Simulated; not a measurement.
Structure data:

```
Ga
1.0
     2.95688    0.00000    0.00000
     0.00000    8.28945    0.00000
     0.00000    0.00000    3.23217
Ga
4
Direct
  0.50000 0.63300 0.25000
  0.00000 0.86700 0.75000
  0.00000 0.13300 0.25000
  0.50000 0.36700 0.75000
```

**Characterise the structure given above.**

The element is gallium. The space group is Cmcm (No. 63); the lattice is base-centred orthorhombic. The cell holds four atoms.

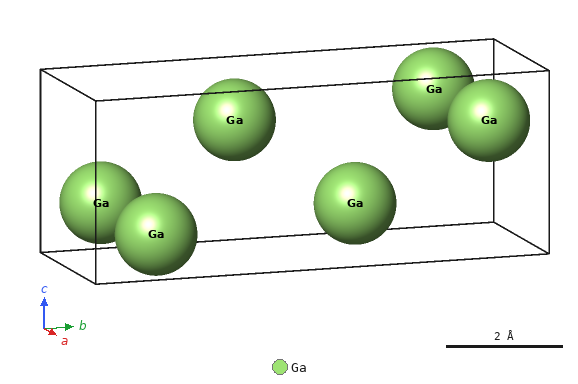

This spheres-only model is shown slightly off an axis. The lines enclose the conventional unit cell; boundary atoms appear with their images.

The structure was taken from a measured structure from the Crystallography Open Database. The cell was then strained or its atoms displaced on purpose. A calculation with the program used it as input.

Run time: the run behind this (2 atoms in its input) took 93 s of wall time on one thread (processor not recorded). The program was a development build.
